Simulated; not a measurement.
Consider Cs2Pt (slab).

The calculation's input:

```
crystal:
  lattice:
    - [5.6320268955, 0.0, 0.0]
    - [0.0, 7.6724753428, 0.0]
    - [0.0, 0.0, 23.1291306105]
  atoms:
    - { symbol: Cs, position: [0.0, 0.75, 0.3103220613] }
    - { symbol: Pt, position: [0.0, 0.25, 0.343017944] }
    - { symbol: Cs, position: [0.5, 0.0187755728, 0.3912858216] }
    - { symbol: Cs, position: [0.5, 0.4812244272, 0.3912858216] }
    - { symbol: Cs, position: [0.0, 0.25, 0.4754294185] }
    - { symbol: Pt, position: [0.0, 0.75, 0.4461083599] }
    - { symbol: Cs, position: [0.5, 0.75, 0.5245705931] }
    - { symbol: Pt, position: [0.5, 0.25, 0.5538947651] }
    - { symbol: Cs, position: [0.0, -0.0187762364, 0.6087129267] }
    - { symbol: Cs, position: [0.0, 0.5187762364, 0.6087129267] }
    - { symbol: Cs, position: [0.5, 0.25, 0.6896781023] }
    - { symbol: Pt, position: [0.5, 0.75, 0.6569812591] }
basis:
  ecutwfc: 420
kpoints:
  mp_grid: { grid: [5, 4, 1] }
  band_path:
    path: [[0.5, 0, 0], [0, 0, 0], [0, 0.5, 0], [0.5, 0.5, 0], [0, 0, 0]]
    npoints: 12
hamiltonian:
  xc: pbesol
scf:
  occupations: { method: gaussian, width: 0.05 }
  n_extra_bands: 30
output:
  forces: true
  eigenvalues: true
  populations: true
  fatbands: true
  write_density: true
  write_potential: true
  elf: true
  volumetric_format: npy
efield:
  axis: 3
  dipole_correction: true
  ramp_width: 0.04
```

Run with:

```sh
dft run input.yaml --threads 4 --pin off --max-ram 10240MiB --backend cpu --events-out ev --progress --plain --runs-dir out
```

Level of theory: DFT PBEsol, scalar-relativistic, plane waves, PAW.

### Predict the valence pseudo-density and electron localisation function between the atoms.

Cs–Pt (3.06 Å): ρ is about 0.24 e/Å³ halfway; the ELF is about 0.20 at the midpoint; no localised pair shows between them.
Cs–Cs (3.55 Å): ρ is about 0.08 e/Å³ halfway; the ELF is about 0.05 at the midpoint (no localised pair shows between them).
Cs–Pt (3.14 Å): the density is about 0.2 e/Å³ at the midpoint; the ELF is about 0.15 at the midpoint: no shared electron pair shows on this line.
Cs–Cs (3.71 Å): ρ is about 0.06 e/Å³ halfway; the ELF is about 0.05 at the midpoint: no shared electron pair shows on this line.

### Does the calculation give a band gap?

It is gapped, with a Kohn–Sham gap of 0.89 eV at the computed k-points, an upper bound to the gap of this method.

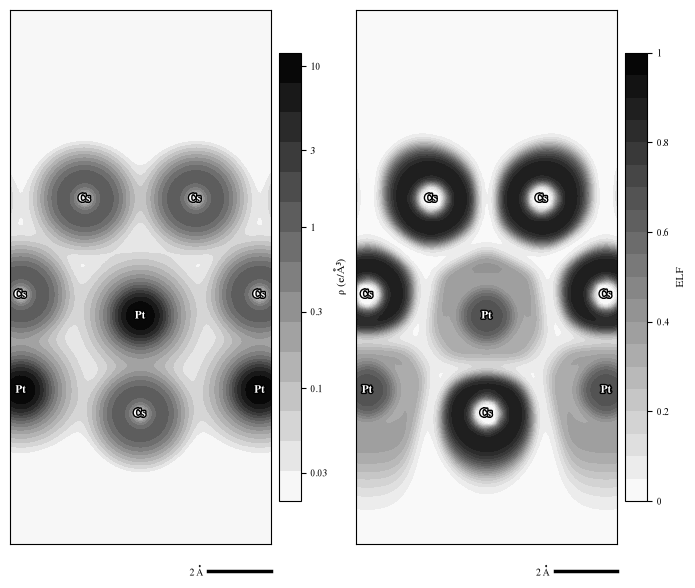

Computed valence pseudo-density and electron localisation function on the (100) plane of the calculation cell, a cut from vacuum to vacuum, in this order. 

The density is the valence pseudo-density of a PAW calculation; it isn't the true density close to the nuclei.

The PBEsol single point behind this (12 atoms in its input) needed 3 min (wall time) on 4 threads of Intel Xeon Platinum 8488C (Sapphire Rapids), with a peak memory of 4.5 GiB. The host was shared, and the program was a development build.
